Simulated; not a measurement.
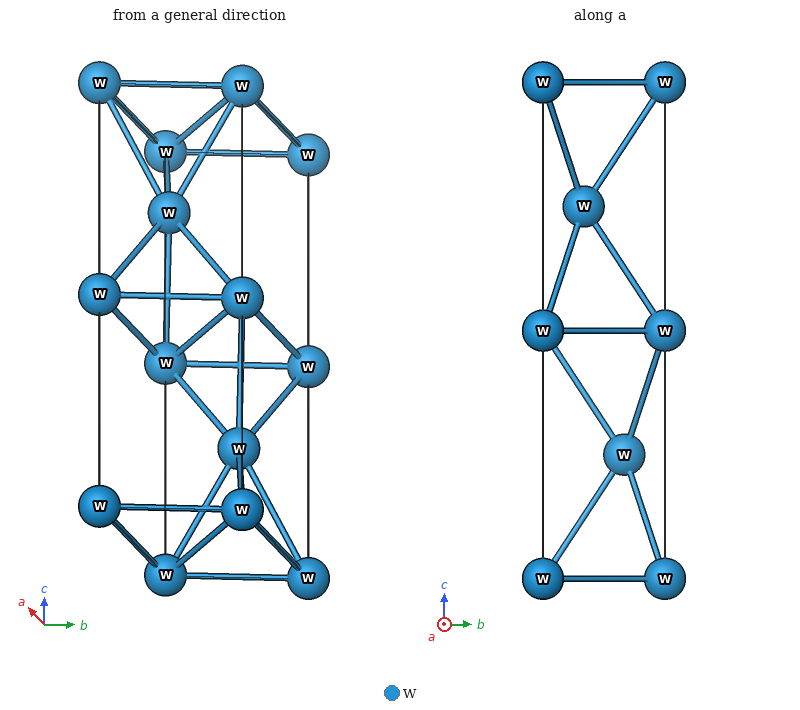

A ball-and-stick rendering, viewed from a general direction and along the a axis. Atoms at the boundary of the conventional unit cell (the box) are drawn once for each face, edge or corner they touch.

Size of the cell: a = 2.79 Å, b = 2.79 Å, c = 9.82 Å, α = 90.00°, β = 90.00°, γ = 120.00°.

Pairs joined by sticks: W–W up to 3.12 Å (cut-off distances).

How many atoms does the box hold, once sharing is allowed for?

4 (tungsten), counting shared atoms by their share.

What is the Hermann-Mauguin symbol of the space group?

P6_3/mmc (No. 194), with W on 2a and W on 2c.

To which structure type does it belong?

Double hexagonal close-packed (α-La type).

What extended units do the bonds make?

The bonds build a three-dimensional framework.

Origin of the cell: a structure listed in the Materials Project, with elements exchanged, so it need not be a known form of the compound. This is the structure after a relaxation with the program, DFT PBE, scalar-relativistic, plane waves, PAW.

Cost: the PBE cell relaxation behind this (4 atoms in its input) took 63 s (wall time) on one thread of Arm Neoverse V1, with a peak memory of 0.45 GiB. The command was `dft run input.yaml --threads 1 --pin off --max-ram 2560MiB --backend cpu --events-out ev --progress --plain --runs-dir out`. The host was shared, and the program was a development build.
